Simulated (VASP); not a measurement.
# W (slab): what the fields show

```
W
1.0
     2.85459    0.00000    0.00000
    -1.42730    2.47215    0.00000
     0.00000    0.00000   18.66153
W
3
Direct
  0.66667 0.33333 0.37510
  0.33333 0.66667 0.50096
  0.00000 0.00000 0.62680
```

Level of theory: Kohn-Sham DFT of a periodic cell, PBE, VASP PAW PBE potentials, recommended in VASP 6.6.1.

Core electrons are frozen (PAW), and the valence fields are smoothed inside the atomic spheres.

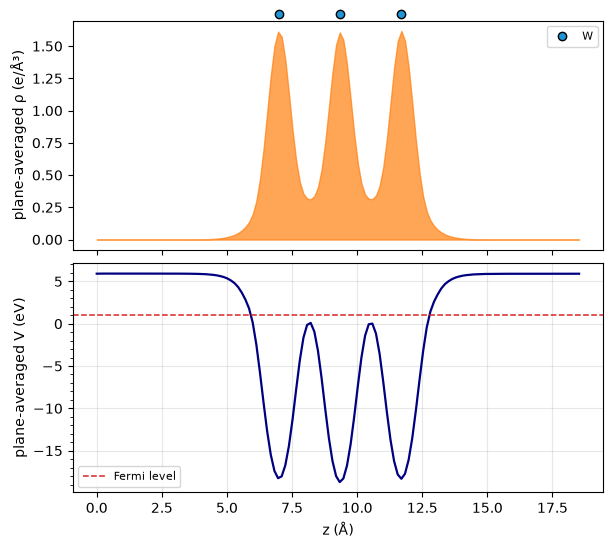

Figure 1. Plane average of the electrostatic potential energy of an electron and of the valence charge density (pseudo) across the slab. Circles mark the heights of the atoms.

Q: How far above the Fermi level of the calculation is the vacuum level?

A: 4.9 eV.

Q: What are the slab's thickness and the vacuum gap?

A: The outermost nuclei are 4.7 Å apart, in 3 atomic planes; the rest of the cell's height, 14.0 Å, is vacuum.

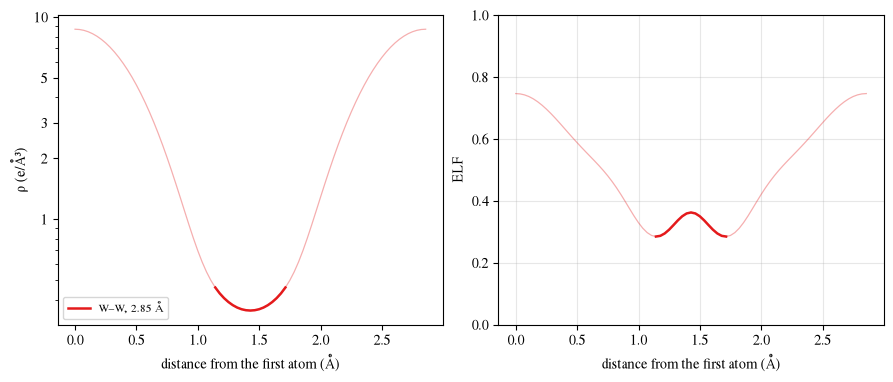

Figure 2. Valence electron density and electron localisation function along straight lines between neighbouring atoms. Thin, pale parts lie inside the atomic spheres.

Q: What can be read from the curves?

A: W–W (2.85 Å): ρ at the midpoint is about 0.35 e/Å³; the ELF is about 0.35 at the midpoint.

Time and hardware: the PBE single point behind this (3 atoms in its input) took 3.9 min on one MPI rank of AMD EPYC 7R43 (Zen 3). Command: `mpirun -np 1 vasp_std > vasp.out`. The host was shared with other jobs.
